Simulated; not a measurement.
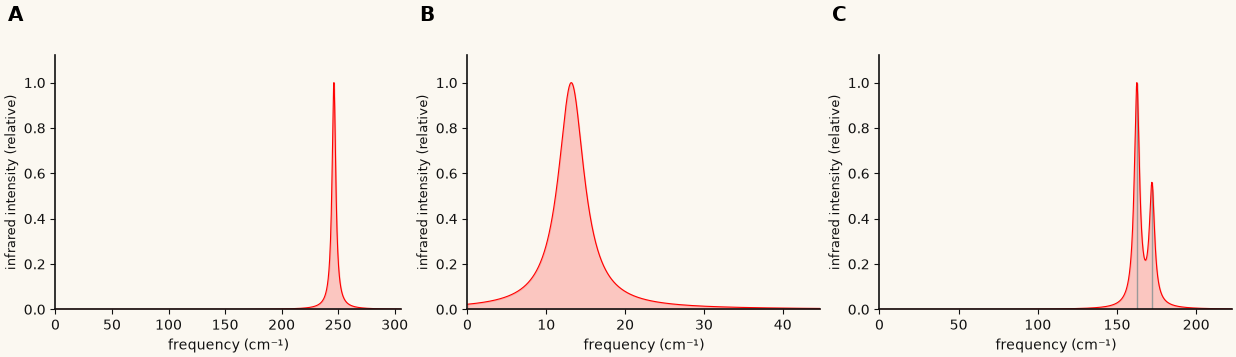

Each panel shows the infrared spectrum of the zone-centre phonons for one of these solids: NaCl, P6_3/mmc (No. 194), 22.0 Å³/atom; TiO₂, Fm-3m (No. 225), 9.1 Å³/atom; ZrO₂, Fm-3m (No. 225), 10.8 Å³/atom.

How it was computed, with an electronic-structure code: perturbation theory at the zone centre of a relaxed insulator, optical modes (intensities summed over a level), dielectric tensors and Born charges, a negative frequency is imaginary, spin-unpolarised plane waves. Level: PBEsol.

Q: Match the panels to the solids.

A: A is ZrO₂ (strongest line at 246.2, highest clear line at 246.2 cm⁻¹); B is TiO₂ (strongest line at 13.2, highest clear line at 13.2 cm⁻¹); C is NaCl (strongest line at 162.6, highest clear line at 172.1 cm⁻¹).

Timing: 3 timed runs behind this (PBEsol phonon) needed 10 to 44 s of wall time each, on 2 threads of Arm Neoverse V1 or Arm Neoverse V2. The hosts were shared with other jobs. The program was a development build.
